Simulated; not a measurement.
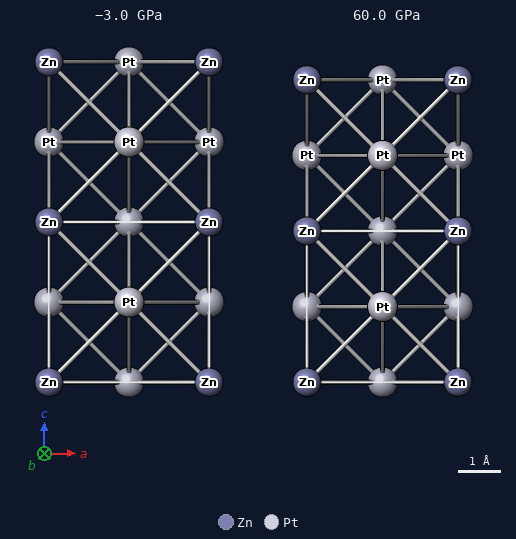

Crystalline ZnPt₃ (set up in Pm-3m), relaxed (cell and atoms) at several target pressures. The picture shows the first and the last member. Style: ball-and-stick. Shown: the cell of the calculation, repeated 1 × 1 × 2 with one cell outlined, along the b axis.

Computed with an electronic-structure code: DFT PBEsol, scalar-relativistic, plane waves, PAW. Set-up: plane-wave cutoff 420 eV; k-point mesh 12 × 12 × 12; occupations gaussian; smearing width 0.1 eV; no spin polarisation; cell and atoms relaxed; force threshold 0.008 eV/Å.

```
pressure (GPa)  volume (Å³/atom)  a (Å)
          −3.0            14.727  3.891
           0.0            14.543  3.875
           3.0            14.373  3.860
           8.0            14.112  3.836
          15.0            13.791  3.807
          30.0                 ?      ?
          60.0            12.388  3.673
```

Question: Fill in the missing row.

Answer: Murnaghan's form V = V₀(1 + B′P/B₀)^(−1/B′), with V₀ = 14.543 Å³ from the row at zero pressure, fits the other rows with B₀ = 247 GPa and B′ = 4.85 (largest miss 0.002 Å³). At 30.0 GPa it gives 14.543 × (1 + 4.85 × 30.0/247)^(−1/4.85) = 13.218 Å³ per atom. The calculation gives 13.224 Å³/atom (a = 3.754 Å). The estimate is 0.006 Å³/atom too low. From the first member to the last: Pt–Zn 2.751 → 2.597 Å, Pt–Pt 2.751 → 2.597 Å.

The whole series:

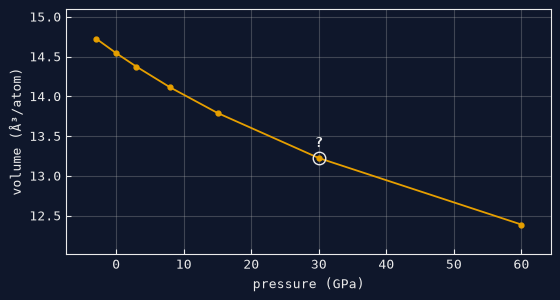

Whether another phase lies lower wasn't checked.

Time and hardware: 7 of the runs behind this (inputs of 4 atoms) took 18 to 86 s of wall time each (median 20 s), on one thread of Arm Neoverse N1 or Intel Xeon 6975P-C (Granite Rapids). Of these: PBEsol cell relaxation, 86 s. Launch command of the longest: `dft run input.yaml --threads 1 --pin off --max-ram 3072MiB --backend cpu --events-out ev --progress --plain --runs-dir out`. The hosts were shared, so the times are rough. The program was a development build.
